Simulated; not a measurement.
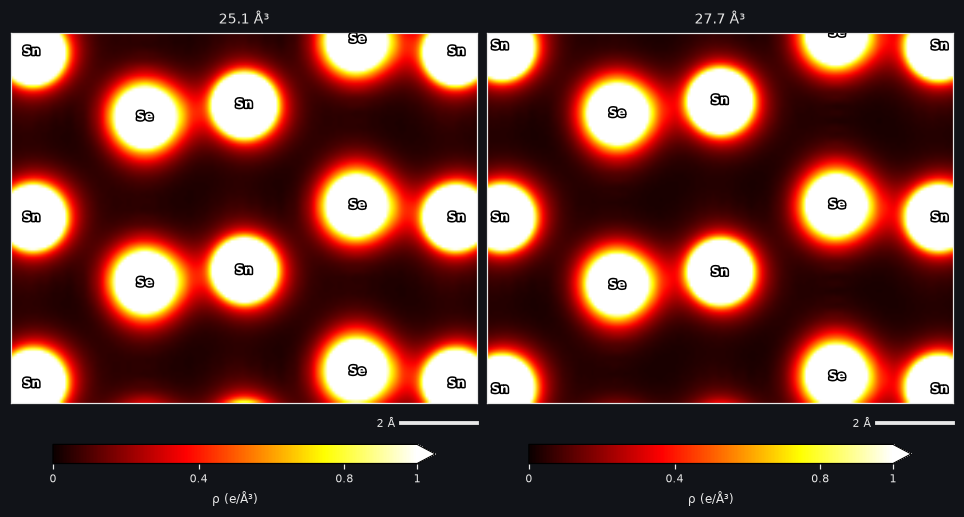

SnSe. The valence electron density of cells scaled evenly to different volumes (given per atom above each panel), on the (010) plane of each (indices in the axes of the cell below), at one length scale and on one colour scale.

All numbers below come from an electronic-structure code, Kohn-Sham DFT of a periodic cell, RPBE, built-in PAW.

The largest cell:

```xyz
8
Lattice="11.5703 0.0000 0.0000 0.0000 4.2451 0.0000 0.0000 0.0000 4.5187" Properties=species:S:1:pos:R:3 pbc="T T T"
Sn   10.1471    3.1839    4.1075
Sn    7.2083    1.0613    1.8481
Sn    4.3620    3.1839    2.6705
Sn    1.4231    1.0613    0.4112
Se    7.4397    3.1839    4.4464
Se    9.9157    1.0613    2.1870
Se    1.6546    3.1839    2.3316
Se    4.1306    1.0613    0.0723
```

| volume (Å³/atom) | Sn–Se contact in the plane (Å) | ρ at its midpoint (e/Å³) | pressure (GPa) | gap on the mesh (eV) | 
| --- | --- | --- | --- | --- |
| 25.08 | 2.638 | 0.427 | 8.3 | 0.57 | 
| 25.61 | 2.657 | ? | ? | ? | 
| 27.74 | 2.729 | 0.382 | 1.9 | 0.62 | 

**Estimate the missing row, and compare with the calculation.**

Over the known rows ln ρ falls by 1.22 per Å of Sn–Se distance (the line through the two), which gives 0.417 e/Å³ at 2.657 Å; the calculation gives 0.416 e/Å³. For the pressure, a straight line in volume between the neighbouring rows gives 7.0 GPa; the calculation gives 6.7, lower because pressure rises ever faster on compression. For the gap on the mesh, a straight line in volume between the neighbouring rows gives 0.58 eV; the calculation gives 0.57.

Timing: 3 timed runs behind this (RPBE single point; inputs of 8 atoms) needed 21 to 23 s of wall time each, on 2 threads of Arm Neoverse V1. Launch command: `dft run input.yaml --threads 2 --pin off --max-ram 5120MiB --backend cpu --events-out ev --progress --plain --runs-dir out`. The hosts were shared, and the program was a development build.
